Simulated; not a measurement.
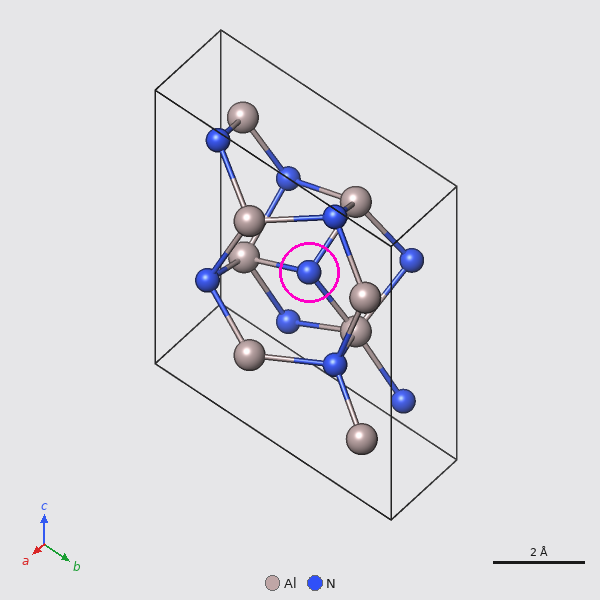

The image is a ball-and-stick drawing of a crystal, viewed slightly off an axis. Atoms at the boundary of the supercell (the box) are drawn once for each face, edge or corner they touch. The host is AlN, in a cell of 16 sites, and the cell carries a charge of -2. A ring marks the defect's site.

**Where does the cell differ from the host, and how?**

An interstitial nitrogen atom. It is bonded to three Al in a trigonal pyramidal arrangement at about 1.9 Å.

Level of theory and settings: DFT PBE, scalar-relativistic, plane waves, PAW, a cutoff energy of 420 eV, a 4×4×4 k-point mesh, Gaussian smearing of 0.01 eV, collinear spins.

**Does the defective cell carry a moment?**

Yes, a net moment of 0.1 μB per cell in this solution, though bands are partly filled on the k-mesh, so it needn't be a moment of the defect.

The atoms were relaxed in the host's cell with DFT PBE, scalar-relativistic, plane waves, PAW.

Cost: the PBE relaxation behind this (17 atoms in its input) needed 37 s on 4 threads of Arm Neoverse V1, with a peak memory of 0.59 GiB. The machine was shared, so the time is rough. The program was a development build.
